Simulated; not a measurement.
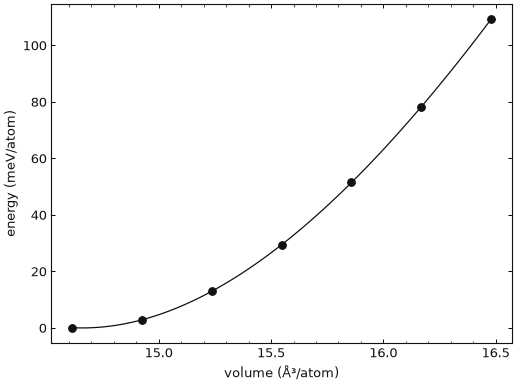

The picture above shows the energy against volume for Pd, space group Im-3m (No. 229).

Starting cell:
```
CELL_PARAMETERS angstrom
-1.57228 1.57228 1.57228
1.57228 -1.57228 1.57228
1.57228 1.57228 -1.57228
ATOMIC_POSITIONS crystal
Pd 0.00000 0.00000 0.00000
```

How it was computed, with an electronic-structure code: plane-wave DFT, no spin polarisation; energies at scaled volumes of the given cell, shape and fractions fixed, counted from the fit's minimum, third-order Birch-Murnaghan fit. Level: PBEsol.

- k mesh: 12×12×12
- occupations: Fermi–Dirac
- smearing width: 0.05 eV
- potentials: built-in PAW
- wave cutoff: 420 eV
- density cutoff: 1680 eV

This calculation gives: equilibrium volume 14.66 Å³/atom and bulk modulus 200 GPa.

Now the level changes from PBEsol to PBE0. The second calculation uses k mesh 6×6×6. Predict the effect.

The equilibrium volume rises from 14.66 to 14.89 Å³/atom (+1.6 %) and the bulk modulus falls from 200 to 182 GPa (−9.0 %).

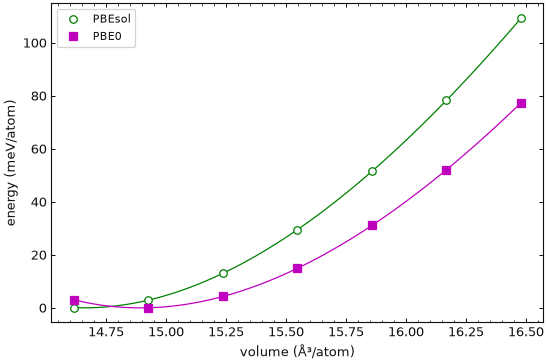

The two results together.

For PBEsol, limits of the calculation: the fit and the printed pressures may not fully agree, or the minimum may lie near the end of the range.

For PBE0, limits of the calculation: coarse k mesh.

V0 and the bulk modulus come from third-order Birch–Murnaghan fits.

Wall times: PBEsol single point (7 runs), 2.2 to 4.2 s each; PBE0 single point (7 runs), 12 to 26 s each; PBEsol equation of state, 24 s; PBE0 equation of state, 2 min. They ran on 2 threads of Intel Xeon at 2.5 GHz (Skylake/Cascade Lake). This isn't a like-for-like benchmark. The hosts were shared with other jobs. The program was a development build.
